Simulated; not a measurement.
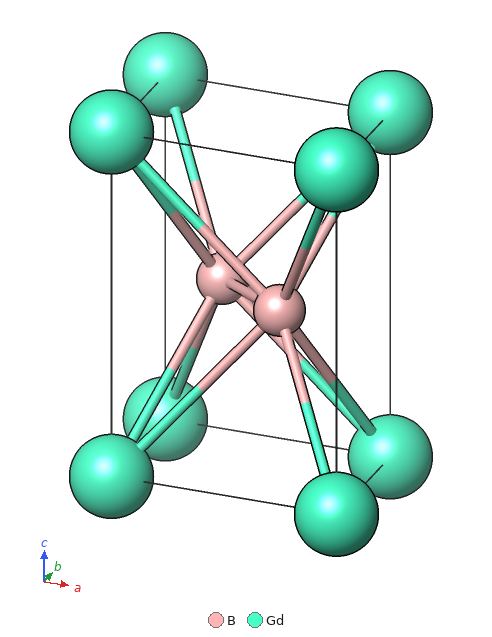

The image is a ball-and-stick drawing of a crystal, viewed slightly off an axis. One conventional unit cell is outlined, and atoms on its boundary appear in each equivalent place. Cell: a = 3.28 Å, b = 3.28 Å, c = 3.89 Å, α = 90.00°, β = 90.00°, γ = 120.00°.

The geometry is that of a structure as deposited in the Crystallography Open Database, scaled to 96.7 % of the listed volume, without relaxation. It was run through an electronic-structure code as a DFT input.

Q: Caption:

A: The formula is GdB2. The symmetry is that of P6/mmm (No. 191), on a primitive hexagonal lattice. Among the common structure types it is AlB₂ type. One cell contains 1 Gd, 2 B, 3 atoms in all. The coordination, counted out to bonding distance, is Gd 12 and B 9.

Level of theory: DFT, PAW plane waves, r2SCAN+U. Settings were a kinetic-energy cutoff of 500 eV, k-points about 0.35 Å⁻¹ apart, cold smearing of 0.26 eV, U = 7.79 eV and J = 0.52 eV on Gd f, collinear spins.

Q: Which atoms carry magnetic moments in this run, and how do they order?

A: The state reached is ferromagnetic. Sizes: Gd 7.1 μB; net moment 15.0 μB in the run's cell of 6 atoms.

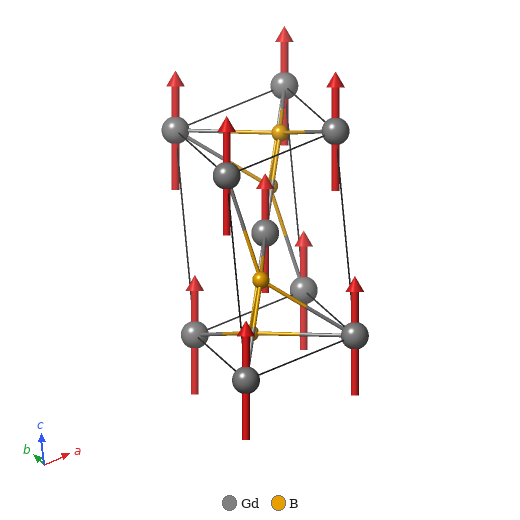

Site moments above 0.25 μB as arrows, small induced ones on non-metal atoms left out (red along the largest or up, blue against, purple across). The run's cell of 6 atoms is drawn, so axes and origin can differ from the first picture.

Q: Metal or not?

A: No gap: in this calculation bands cross the Fermi level.

Q: List the Bader charges.

A: Gd +1.44 e; B -0.72 e.

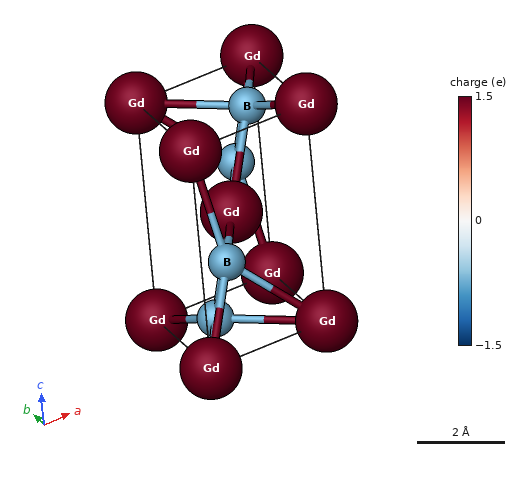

The atoms coloured by those charges. The run's cell of 6 atoms is drawn, so axes and origin can differ from the first picture.

Q: Has the structure come to rest?

A: No. The largest force is 0.01 eV/Å. The pressure is 6.6 GPa, so the cell would expand. The stress isn't hydrostatic: its largest component is 9.4 GPa in size.

Cost: the run behind this (6 atoms in its input) needed 4.4 min on one thread (processor not recorded). The program was a development build.
